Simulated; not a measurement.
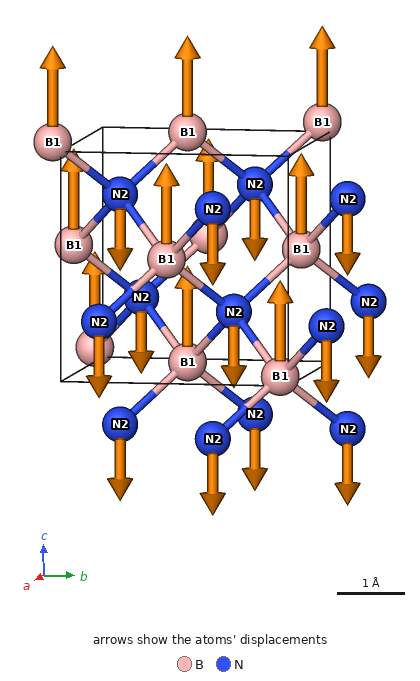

One vibrational mode of solid BN relaxed at 40 GPa at the zone centre. The orange arrows are the displacements of the atoms (eigenvector over the root of the mass), of arbitrary overall length and sign. The picture is a ball-and-stick view of the conventional cell (4 times the calculation's cell), seen slightly off an axis. Lengths and directions refer to the drawn axes.

These are results of an electronic-structure code, DFT PBE+D3(BJ), scalar-relativistic, plane waves, PAW, not measurements. Set-up: plane-wave cutoff 420 eV; k-point mesh 12 × 12 × 12; occupations fixed; target pressure 40 GPa; no spin polarisation.

Frequencies are those without the non-analytic (LO–TO) term.

### Describe the mode and give its frequency.

This is the T₂ mode (triply degenerate; one member of the set is drawn) at 1165 cm⁻¹, the only optical level, infrared- and Raman-active by symmetry. The B sublattice moves against the N sublattice, along c; the kinetic energy is shared as B 56 %, N 44 %. Its infrared intensity is 39 (D/Å)²/amu for the set. The value is the transverse one; the longitudinal partner lies at 1392 cm⁻¹.

The PBE+D3(BJ) phonon run behind this took 73 s of wall time on one thread of Intel Xeon Platinum 8175M (Skylake/Cascade Lake), with a peak memory of 0.62 GiB. Launch command: `dft run input.yaml --threads 1 --pin off --max-ram 3072MiB --backend cpu --events-out ev --progress --plain --runs-dir out`. The host was shared, so the time is rough. The program was a development build.
